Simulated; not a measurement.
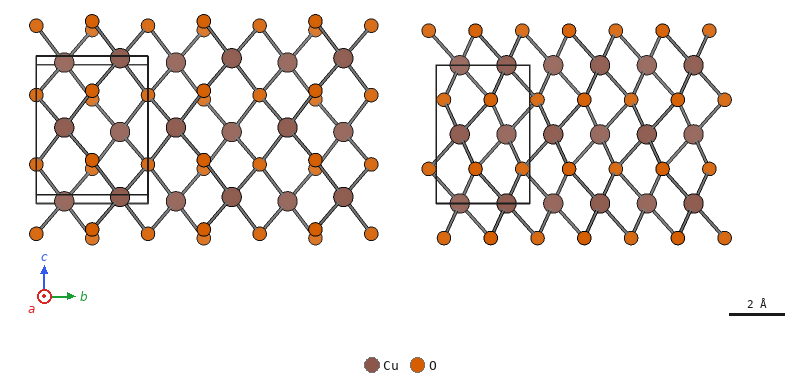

Two geometries of crystalline CuO (set up in C2/c), drawn at one scale. One is the start of a relaxation, the other its converged end. A ball-and-stick model of the conventional cell (2 times the calculation's cell), repeated 1 × 3 × 1 with one cell outlined, seen along the a axis. Lengths and directions refer to the drawn axes.

Method: DFT PBEsol, scalar-relativistic, plane waves, PAW. Set-up: plane-wave cutoff 420 eV; k-point mesh 16 × 16 × 8; occupations gaussian; smearing width 0.1 eV; no spin polarisation; cell and atoms relaxed; force threshold 0.005 eV/Å; at most 80 steps.

### Which one is relaxed?

The left one is the relaxed one. After 15 accepted moves (21 points after the start) the energy has fallen by 37.6 meV per atom. Largest force component: 0.37 eV/Å at the start, 0.00025 eV/Å at the end. Pressure: −2.71 GPa at the start and 0.01 GPa at the end. The line search rejected the trial step at point 4 of the run, counted from 0. At 5 points the geometry stayed and the basis and grid were re-selected for the new cell (energy shift of 7.4 meV per atom at most each time). The largest moves relative to the cell, 0.33 Å, are those of O atoms. Cu stays in place. The volume changes by +5.2 %, with a 4.684 → 4.101 Å (−12.4 %), b 3.423 → 4.085 Å (+19.3 %), c 5.129 → 5.092 Å (−0.7 %), β 99.5° → 90.0°. Among the contacts that change: Cu–O 1.961 → 1.927 Å. Among the angles between lasting bonds that change: Cu–O–Cu 145.8° → 116.0°, Cu–O–Cu 104.0° → 115.7°, Cu–O–Cu 108.8° → 116.0°. Within 0.06 Å the space group is C2/c at the start and P4_2/mmc at the end; at a tighter tolerance it can be lower. The run took 98 s on 4 threads of Intel(R) Xeon(R) 6975P-C (Granite Rapids), with other jobs on the host, peak memory 0.85 GiB.
